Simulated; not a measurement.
**A series of single points on C**

System: C (4 atoms in the cell).
Method: DFT PBE, scalar-relativistic, plane waves, PAW, PAW set soft_1, no spin polarisation.

The 7 runs differ only in the geometry, by a strain of the cell at fixed fractional positions. Against run 4, the strain is εyy = η. The structure derives from a Materials Project entry.

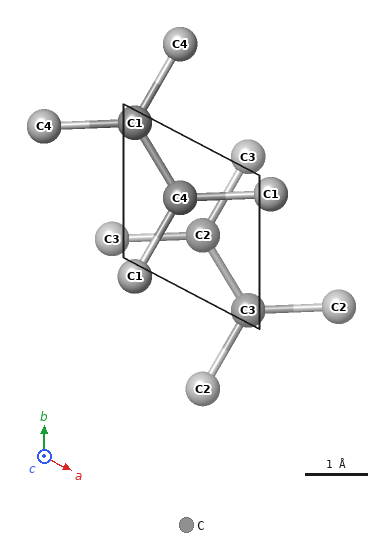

Figure 1. The structure of run 4 (ball-and-stick view of the cell of the calculation, along the c axis; neighbours outside the cell are drawn fainter; atoms are numbered from 1 in the order of the input). An atom can appear more than once, as a periodic image.

### Input of run 4
```yaml
crystal:
  lattice:
    - [1.290871133, -2.1360444485, 0.0]
    - [1.290871133, 2.1360444485, 0.0]
    - [0.0, 0.0, 8.7070207245]
  atoms:
    - { symbol: C, position: [0.0833329406, 0.9166670594, 0.7503043452] }
    - { symbol: C, position: [0.5833329406, 0.4166670594, 0.2496956548] }
    - { symbol: C, position: [0.9166670594, 0.0833329406, 0.2496956548] }
    - { symbol: C, position: [0.4166670594, 0.5833329406, 0.7503043452] }
basis:
  ecutwfc: 520.0
kpoints:
  mp_grid: { grid: [18, 18, 6] }
hamiltonian:
  xc: pbe
  pseudopotentials: { kind: paw, paw: { folder: soft_1 } }
scf:
  occupations: { method: gaussian, width: 0.15 }
output:
  forces: true
  stress: true
  eigenvalues: true
```

Command:
```bash
dft run input.yaml --threads 2 --pin off --max-ram 4096MiB --backend cpu --events-out ev --progress --plain --runs-dir out
```

Run 6 differs from it as follows:
```diff
-    - [1.290871133, -2.1360444485, 0.0]
-    - [1.290871133, 2.1360444485, 0.0]
+    - [1.290871133, -2.2357977242, 0.0]
+    - [1.290871133, 2.2357977242, 0.0]
```

### Results, with one run withheld

```csv
run,strain parameter η (%),"free energy per atom, from the lowest run given (meV)",pressure (GPa),gap on the mesh (eV)
1,−7.0000,137.23,12.13,0.75
2,−4.6700,51.02,2.48,0.95
3,−2.3300,7.18,−5.77,0.74
4,0.0000,0.00,−12.76,0.41
5,2.3300,23.95,−18.68,0.11
6,4.6700,?,?,?
7,7.0000,147.18,−27.92,0.08
```

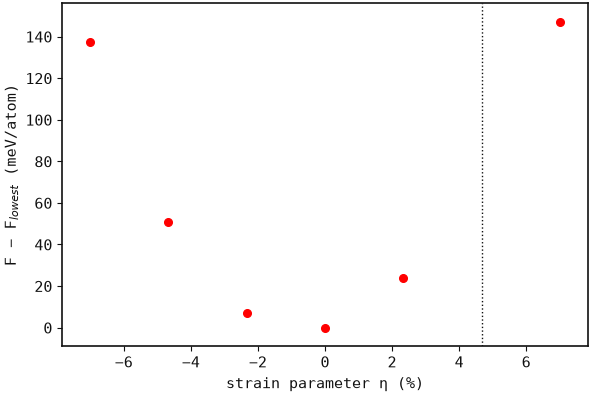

Figure 2. Free energy per atom of the runs given; the dotted line marks run 6.

Estimate the energy of run 6 from the others.

A cubic polynomial in the coordinate, fitted to the 6 runs given, misses them by at most 0.23 meV per atom. With x = η + 0.7783, it reads F = −1.5192 − 0.6171 x + 3.0625 x² − 0.067598 x³ (meV per atom). At run 6 it gives 75.09 meV per atom, and the run itself gives 74.49. The fit has its minimum at η = −0.6772 %. The fit misses that run by 0.60 meV per atom. The gap on the mesh lies between 0.00 eV (run 6) and 0.95 eV (run 2); run 6 has 0.00 eV. These are gaps of this functional on this mesh, which can miss the band edges; they aren't the measured gap.

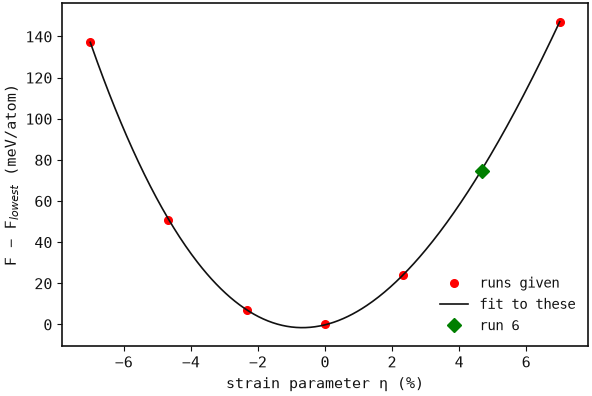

Figure 3. The fit and the withheld run.

### Output, shortened to warnings, some set-up lines, iterations and results (run 6)
```
Basis set: ecut = 520 eV, 1365 PW (Γ), exchange–correlation on 40×40×144 points (8 copies of the dense FFT grid, shifted against one another)
Symmetry: 8 space group operations
k-points: 364 of 1944
Initial density: superposition of atomic densities (chi_scale 0.1, normalization cell)
[...]
SCF iter   1: F=—  HF=-1004.693227 eV  |F-HF|=—  |Δ(HF+E_count)|=         —  Δρ=8.98e-2  dr2=3.55e0  ethr=3.10e-3  ⟨swp⟩=5.9  Hψ=25723  notcnv=0
SCF iter   2: F=—  HF=-1003.507278 eV  |F-HF|=—  |Δ(HF+E_count)|=    1.19e0  Δρ=3.09e-2  dr2=5.50e-1  ethr=3.10e-3  ⟨swp⟩=3.3  Hψ=13656  notcnv=0
SCF iter   3: F=—  HF=-1003.251668 eV  |F-HF|=—  |Δ(HF+E_count)|=   2.56e-1  Δρ=1.95e-3  dr2=1.70e-3  ethr=3.10e-3  ⟨swp⟩=3.1  Hψ=11543  notcnv=0
SCF iter   4: F=—  HF=-1003.251244 eV  |F-HF|=—  |Δ(HF+E_count)|=   4.24e-4  Δρ=1.42e-4  dr2=5.84e-6  ethr=1.06e-5  ⟨swp⟩=2.2  Hψ=7475  notcnv=0
SCF iter   5: F=—  HF=-1003.251243 eV  |F-HF|=—  |Δ(HF+E_count)|=   1.17e-6  Δρ=3.28e-5  dr2=2.44e-6  ethr=6.25e-10  ⟨swp⟩=9.4  Hψ=29688  notcnv=0
SCF iter   6: F=-1003.251242 eV  HF=-1003.251242 eV  |F-HF|=4.87e-8  |Δ(HF+E_count)|=   6.62e-7  Δρ=1.11e-5  dr2=9.79e-8  ethr=6.25e-10  ⟨swp⟩=4.0  Hψ=19276  notcnv=0
SCF 1 converged in 6 iterations: F = -1003.251242 eV  dr2 = 9.79e-8
SCF converged after 6 iterations
Free energy (F): -1003.251242 eV
Harris-Foulkes:  -1003.251242 eV  (|F-HF|=4.87e-8)
Internal energy: -1003.249468 eV  (E = F + TS)
E sigma→0 (E₀):  -1003.250355 eV
Entropy (-TS):   -0.001775 eV (-0.444 meV/atom)
Fermi energy:    3.579073 eV
--- Per-component energies (eV) ---
  E_band       = -80.905988
  E_kinetic    = 338.388900
  E_local      = -846.979208  (includes V_loc(G=0)·N_el)
  E_nonlocal   = 91.443213
  E_hartree    = 295.843507
  E_xc         = -183.634147
  E_vxc        = -225.816976  (∫ρ·V_xc dr)
  E_paw        = -398.906018  (= ΣΔE_a)
  E_vpaw       = -29.628451  (= ΣTr[D̂ρ^β])
  E_aug_tail   = 0.000006  (compensation charges beyond the density's cutoff)
  E_ewald      = -299.405722
  E_smearing   = -0.001775  (= −TS)
  E_closure    = 0.000000  (closes the sum)
  Σ components = -1003.251242   (vs F -1003.251242, Δ=0.00e0)
--- Forces (eV/Å), atoms counted from 1 ---
  atom   1  C      0.00000000     0.00013653     0.00009221
  atom   2  C      0.00000000     0.00013653    -0.00009221
  atom   3  C     -0.00000000    -0.00013653    -0.00009221
  atom   4  C     -0.00000000    -0.00013653     0.00009221
  max |Σ_I F_I| component: 0.00e0 eV/Å
--- Stress (GPa, compression-positive) ---
      -35.573435      -0.000000       0.000000
       -0.000000     -35.577953      -0.000000
        0.000000      -0.000000       0.029393
  P = ⅓ Tr σ = -23.7073 GPa (-237.073 kbar)
```

Timing: 7 timed runs behind this (PBE single point; inputs of 4 atoms) needed 9.7 to 11 s of wall time each (median 11 s), on 2 threads of Arm Neoverse V1. The hosts were shared, and the program was a development build.
